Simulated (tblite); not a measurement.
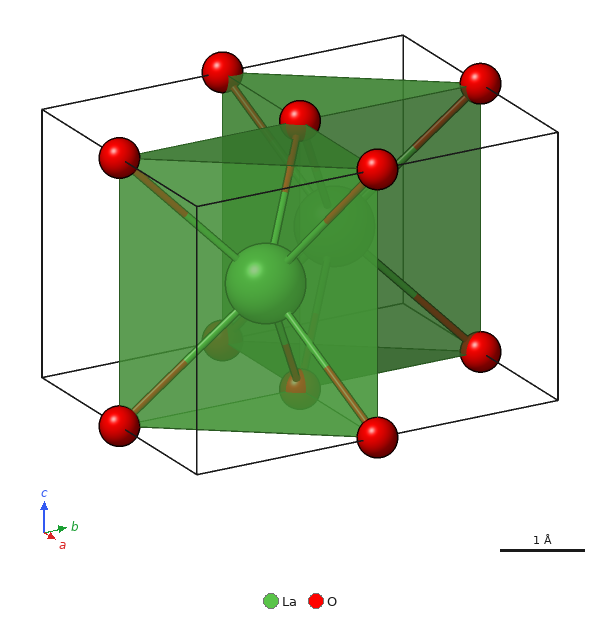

Figure 1. The structure (polyhedral view of the cell of the calculation, seen slightly off an axis; polyhedra are completed across the faces of the cell). An atom can appear more than once, as a periodic image.

Run report: La$_{2}$O$_{3}$, single-point calculation

System: La$_{2}$O$_{3}$ (5 atoms in the cell).
Method: GFN1-xTB tight binding on a periodic cluster of cells at the zone centre (tblite 0.8.0).

The structure derives from an entry of the Crystallography Open Database. The run did not end well. The geometry comes from this level: r2SCAN.

Input:
```python
import json
from ase import Atoms
from ase.build import make_supercell
from ase.units import Bohr, GPa, Hartree
from tblite.interface import Calculator

atoms = Atoms(['La', 'La', 'O', 'O', 'O'],
              cell=[[6.35459133, 0.0, 0.0], [-3.17729567, 5.50323753, 0.0], [0.0, 0.0, 3.27870908]],
              scaled_positions=[[0.333333333, 0.666666667, 0.500075793], [0.666666667, 0.333333333, 0.499924207], [0.500000017, 0.500000017, 0.0], [0.499999983, 0.0, 0.0], [0.0, 0.499999983, 0.0]],
              pbc=True)
cluster = make_supercell(atoms, [[2, 0, 0], [0, 2, 0], [0, 0, 3]])
calc = Calculator('GFN1-xTB', cluster.numbers, cluster.positions / Bohr, lattice=cluster.cell[:] / Bohr, periodic=cluster.pbc)
calc.set('temperature', 0.02 / Hartree)
calc.set('max-iter', 150)
res = calc.singlepoint()
levels = res.get('orbital-energies') * Hartree
nv = round(res.get('orbital-occupations').sum() / 2)
cells = len(cluster) // len(atoms)
out = {'energy_per_cell': res.get('energy') * Hartree / cells, 'homo': levels[nv - 1], 'lumo': levels[nv],
       'stress': (-res.get('virial') * Hartree / cluster.get_volume() / GPa).tolist(), 'charges': res.get('charges')[:len(atoms)].tolist(), 'electrons': 2 * nv / cells}
json.dump(out, open('results.json', 'w'))
for key, value in out.items():
    print(key, value)
```

Machine: 1 thread of Arm Neoverse V2, 24 GiB of memory available, shared host.

Command:
```bash
python run.py
```

Log:
```
------------------------------------------------------------
  cycle        total energy    energy error   density error
------------------------------------------------------------
      1     -151.9800193975  -1.5172672E+02   1.3571069E+00
      2     -170.8492405165  -1.8869221E+01   4.1039997E+00
      3     -167.0115777763   3.8376627E+00   9.8214424E-01
      4     -183.7736166508  -1.6762039E+01   6.6671348E-01
      5     -170.4245685323   1.3349048E+01   7.4303079E-01
      6     -181.6960664214  -1.1271498E+01   5.3061728E-01
      7     -181.7646922705  -6.8625849E-02   5.2530404E-01
      8     -182.4662913902  -7.0159912E-01   4.6755838E-01
      9     -182.5828562777  -1.1656489E-01   4.5946525E-01
     10     -182.9439170471  -3.6106077E-01   4.3531757E-01
     11     -183.0133844786  -6.9467431E-02   4.3042551E-01
     12     -183.0542320663  -4.0847588E-02   4.2751189E-01
     13     -183.1357726861  -8.1540620E-02   4.2119998E-01
     14     -183.3302643309  -1.9449164E-01   4.0626092E-01
     15     -140.1098513062   4.3220413E+01   1.5961549E+00
     16     -175.6632764466  -3.5553425E+01   6.6593077E-01
     17     -174.2544209944   1.4088555E+00   8.9158168E-01
     18     -183.7309369504  -9.4765160E+00   3.3963895E-01
     19     -167.8083537418   1.5922583E+01   1.1127767E+00
     20     -185.5137543249  -1.7705401E+01   2.5657800E-01
     21     -171.1813651458   1.4332389E+01   9.1680566E-01
     22     -195.1888348759  -2.4007470E+01   3.7661453E+00
     23     -220.1892014551  -2.5000367E+01   4.4387790E+00
     24     -247.4467655416  -2.7257564E+01   4.5227935E+00
     25     -195.8561810418   5.1590584E+01   4.4356091E+00
     26     -251.3530778384  -5.5496897E+01   3.5600768E+00
     27     -179.1026068918   7.2250471E+01   6.1361759E-01
     28     -177.8442135275   1.2583934E+00   7.0776950E-01
     29     -178.2848795450  -4.4066602E-01   6.9865900E-01
     30     -178.7042015437  -4.1932200E-01   6.8361763E-01
     31     -179.9468199815  -1.2426184E+00   6.0003173E-01
     32     -181.1650664928  -1.2182465E+00   5.2491666E-01
     33     -181.2357126869  -7.0646194E-02   5.2528792E-01
     34     -181.1885503928   4.7162294E-02   5.3422288E-01
     35     -181.5835837510  -3.9503336E-01   5.1142261E-01
     36     -182.2194316436  -6.3584789E-01   4.6820853E-01
     37     -183.7913396087  -1.5719080E+00   3.6534309E-01
     38     -157.5851116227   2.6206228E+01   1.2492455E+00
     39     -182.4656242559  -2.4880513E+01   4.3538581E-01
     40     -183.3135675028  -8.4794325E-01   3.8737533E-01
     41     -181.4028769383   1.9106906E+00   5.1298080E-01
     42     -182.9995474805  -1.5966705E+00   4.0791575E-01
     43     -185.5620813131  -2.5625338E+00   2.6466617E-01
     44     -166.4136680411   1.9148413E+01   1.0019789E+00
     45     -162.4681039070   3.9455641E+00   1.1002824E+00
     46     -146.3768546539   1.6091249E+01   1.9140905E+00
     47     -139.0682096156   7.3086450E+00   2.4051882E+00
     48     -187.6166434097  -4.8548434E+01   7.5609879E-02
     49     -178.3683292346   9.2483142E+00   6.7386028E-01
     50     -181.8623135115  -3.4939843E+00   4.6553899E-01
     51     -182.7969017097  -9.3458820E-01   4.1549438E-01
     52     -183.6205361296  -8.2363442E-01   3.7049416E-01
     53     -148.2945734161   3.5325963E+01   2.9265885E+00
     54     -187.5000545401  -3.9205481E+01   1.0271413E-01
     55     -182.0944907739   5.4055638E+00   4.4933556E-01
     56     -157.7194910984   2.4375000E+01   2.2635082E+00
     57     -178.0007713422  -2.0281280E+01   1.9064517E+00
     58     -183.6223207962  -5.6215495E+00   3.6495727E-01
     59     -221.5533618458  -3.7931041E+01   4.3183274E+00
     60     -192.1071669443   2.9446195E+01   4.2463422E+00
     61     -221.5267753682  -2.9419608E+01   4.4212334E+00
     62     -180.9143890003   4.0612386E+01   5.3220499E-01
     63     -184.0162805955  -3.1018916E+00   3.4435240E-01
     64     -181.2880916750   2.7281889E+00   5.1929959E-01
     65     -182.1738917445  -8.8580007E-01   4.6258277E-01
     66     -183.1807018227  -1.0068101E+00   4.0004625E-01
     67     -185.7248889070  -2.5441871E+00   2.5791818E-01
     68     -186.4215284358  -6.9663953E-01   2.1274972E-01
     69     -221.0882841944  -3.4666756E+01   2.8030485E+00
     70     -231.3704325557  -1.0282148E+01   3.4068560E+00
     71     -209.5725333308   2.1797899E+01   2.1734706E+00
     72     -241.2082775731  -3.1635744E+01   4.3376170E+00
     73     -240.6964114561   5.1186612E-01   1.7468358E+00
     74     -184.1547517395   5.6541660E+01   3.7627157E-01
     75     -249.7120899319  -6.5557338E+01   4.3553396E+00
     76     -243.6710411953   6.0410487E+00   4.3396976E+00
     77     -181.3355634724   6.2335478E+01   5.4255835E-01
     78     -180.4826209571   8.5294252E-01   5.7997182E-01
     79     -180.4480796206   3.4541336E-02   5.8733054E-01
     80     -181.9475464160  -1.4994668E+00   4.9104044E-01
     81     -181.7254299399   2.2211648E-01   5.0380503E-01
     82     -182.2412852293  -5.1585529E-01   4.6649512E-01
     83     -183.0488458898  -8.0756066E-01   4.1123473E-01
     84     -186.6576138870  -3.6087680E+00   2.3695528E-01
     85     -181.5734824984   5.0841314E+00   8.5186334E-01
     86     -187.0852611585  -5.5117787E+00   1.5454682E-01
     87     -184.3199958832   2.7652653E+00   3.2903023E-01
     88     -221.9479967421  -3.7628001E+01   3.6079279E+00
     89     -181.5336115210   4.0414385E+01   4.7821096E-01
     90     -182.0130801112  -4.7946859E-01   4.7043735E-01
     91     -183.8051752540  -1.7920951E+00   3.6000093E-01
     92     -211.6866712173  -2.7881496E+01   2.7056321E+00
     93     -194.7892634913   1.6897408E+01   1.9801641E+00
     94     -186.8954805307   7.8937830E+00   1.6757634E-01
     95     -217.3136692777  -3.0418189E+01   4.6739104E+00
     96     -175.1692790651   4.2144390E+01   7.7483572E-01
     97     -181.8184629693  -6.6491839E+00   4.7836505E-01
     98     -182.1028185848  -2.8435562E-01   4.7706251E-01
     99     -181.7770276592   3.2579093E-01   5.0400658E-01
    100     -183.3467678311  -1.5697402E+00   3.9634744E-01
    101     -183.7280720198  -3.8130419E-01   3.7097692E-01
    102     -218.0785448276  -3.4350473E+01   2.8005687E+00
    103     -261.1124529823  -4.3033908E+01   3.7319320E+00
    104     -273.4787249982  -1.2366272E+01   4.0465256E+00
    105     -172.0265736099   1.0145215E+02   1.0320649E+00
    106     -176.7827307432  -4.7561571E+00   7.3521506E-01
    107     -178.3136257379  -1.5308950E+00   6.6229012E-01
    108     -180.0155719663  -1.7019462E+00   5.7292777E-01
    109     -182.3383632485  -2.3227913E+00   4.3475972E-01
    110     -272.5264176199  -9.0188054E+01   3.6549329E+00
    111     -167.7439568494   1.0478246E+02   1.4125704E+00
    112     -172.2443042711  -4.5003474E+00   8.0068857E-01
    113     -181.4850822333  -9.2407780E+00   4.6667188E-01
    114     -217.8281640735  -3.6343082E+01   2.8662881E+00
    115     -181.1890308561   3.6639133E+01   5.4200842E-01
    116     -245.5027065996  -6.4313676E+01   4.4899533E+00
    117     -171.5597484895   7.3942958E+01   1.0867102E+00
    118     -180.0453773612  -8.4856289E+00   6.0788797E-01
    119     -183.1463788769  -3.1010015E+00   3.9197988E-01
    120     -242.7293128847  -5.9582934E+01   3.7433135E+00
    121     -166.9850153047   7.5744298E+01   1.5475796E+00
    122     -171.2894131417  -4.3043978E+00   8.2166338E-01
    123     -180.3014346517  -9.0120215E+00   5.3506658E-01
    124     -183.8654058294  -3.5639712E+00   3.4126228E-01
    125     -235.3956753963  -5.1530270E+01   3.9107543E+00
    126     -174.8131572855   6.0582518E+01   8.8398972E-01
    127     -183.4529363843  -8.6397791E+00   3.9186212E-01
    128     -183.7645685127  -3.1163213E-01   3.6670554E-01
    129     -228.2220512842  -4.4457483E+01   3.7579388E+00
    130     -168.7985137320   5.9423538E+01   1.2210842E+00
    131     -180.4715534385  -1.1673040E+01   5.2342984E-01
    132     -185.5477316817  -5.0761782E+00   3.4707947E-01
    133     -219.0905477993  -3.3542816E+01   4.4393956E+00
    134     -169.2703274051   4.9820220E+01   1.2648694E+00
    135     -178.4446536846  -9.1743263E+00   6.4382580E-01
    136     -186.5321860790  -8.0875324E+00   6.4537638E-01
    137     -181.0870489234   5.4451372E+00   5.5533181E-01
    138     -234.1074019697  -5.3020353E+01   4.1992419E+00
    139     -166.6063344099   6.7501068E+01   1.5646170E+00
    140     -172.0186967583  -5.4123623E+00   8.1810888E-01
    141     -181.4724704002  -9.4537736E+00   4.8296567E-01
    142     -225.9883578233  -4.4515887E+01   3.2996457E+00
    143     -246.9417120355  -2.0953354E+01   2.3980989E+00
    144     -239.0147718397   7.9269402E+00   4.4877949E+00
    145     -166.8879794652   7.2126792E+01   1.7993557E+00
    146     -169.9296270150  -3.0416475E+00   8.6411487E-01
    147     -181.6639416390  -1.1734315E+01   4.4851066E-01
    148     -185.3627027903  -3.6987612E+00   2.6005252E-01
    149     -194.1917443609  -8.8290416E+00   4.2897359E+00
    150     -165.8233034437   2.8368441E+01   1.7871417E+00
------------------------------------------------------------

 total:                                   6.177 sec
tblite.exceptions.TBLiteRuntimeError: SCF not converged in 150 cycles
```

Outcome:

```csv
quantity,value
outcome,not converged
space group (tolerance 0.01 Å),P6/mmm (191)
wall time,6.7 s
peak memory,0.11 GiB
```

The run did not converge. Its last values aren't those of a finished run.
